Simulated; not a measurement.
Structure data:

```
In As
1.0
     6.10986    0.00000    0.00000
     0.00000    6.10986    0.00000
     0.00000    0.00000    6.10986
In As
4 4
Direct
  0.00000 0.00000 0.00000
  0.00000 0.50000 0.50000
  0.50000 0.00000 0.50000
  0.50000 0.50000 0.00000
  0.25000 0.25000 0.25000
  0.25000 0.75000 0.75000
  0.75000 0.25000 0.75000
  0.75000 0.75000 0.25000
```

Question: Describe what this structure looks like.

Answer: Composition: InAs. It is face-centred cubic, space group F-43m (No. 216). It belongs to the family called zinc blende (sphalerite type). The cell comprises 4 formula units: 4 In, 4 As. The polyhedra are InAs4 tetrahedra; they share corners. Each In atom has four As in a tetrahedral arrangement at 2.65 Å around it. Each As atom has four In in a tetrahedral arrangement at 2.65 Å around it. The bonds build a three-dimensional framework.

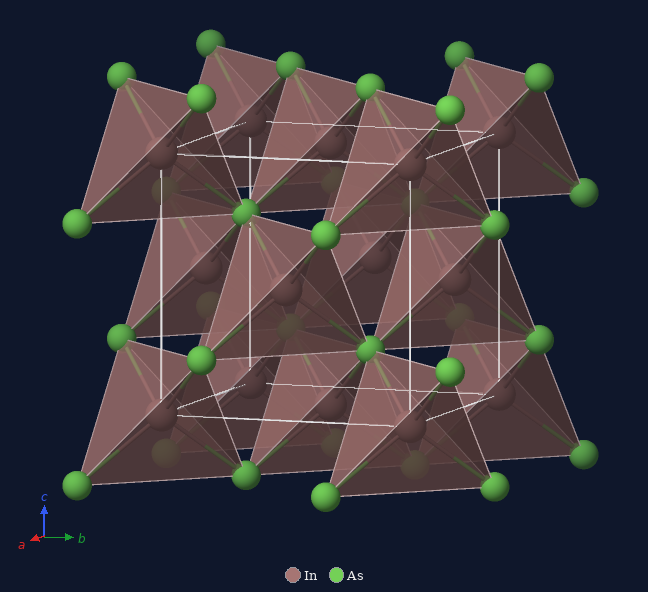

The image is a polyhedral drawing of a crystal, viewed slightly off an axis. Atoms at the boundary of the conventional unit cell (the box) are drawn once for each face, edge or corner they touch. Some neighbours outside the box are added.

It goes back to a structure as deposited in the Crystallography Open Database. The cell was then strained or its atoms displaced on purpose. It was run through an electronic-structure code as a DFT input.

Timing: the PBE phonon run behind this needed 51 s on one thread of Arm Neoverse V2, with a peak memory of 0.77 GiB. The command was `dft run input.yaml --threads 1 --pin off --max-ram 3072MiB --backend cpu --events-out ev --progress --plain --runs-dir out`. The host was shared, and the program was a development build.
